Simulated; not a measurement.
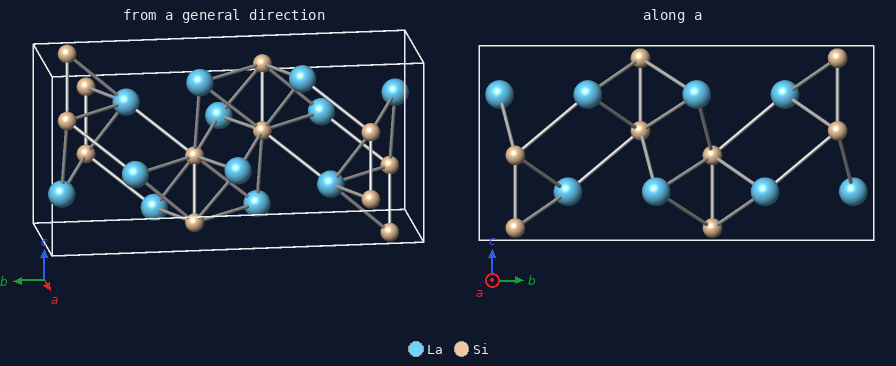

A ball-and-stick picture of a crystal structure, seen from a general direction and along the a axis. Atoms at the boundary of the conventional unit cell (the box) are drawn once for each face, edge or corner they touch.

Find the formula by counting the atoms in the cell.

LaSi. The cell holds 8 La, 8 Si, counting shared atoms by their share.

Which Bravais lattice does it have?

Base-centred orthorhombic.

Which space group does it belong to?

Cmcm (No. 63), with La on 4c, La on 4c and Si on 8f.

Origin of the cell: a structure listed in the Materials Project. The cell was then strained or its atoms displaced on purpose. It was run through an electronic-structure code as a DFT input.

Time and hardware: the PBE single point behind this (8 atoms in its input) took 11 s of wall time on 4 threads of Arm Neoverse V1, with a peak memory of 0.84 GiB. The host was shared, so the time is rough. The program was a development build.
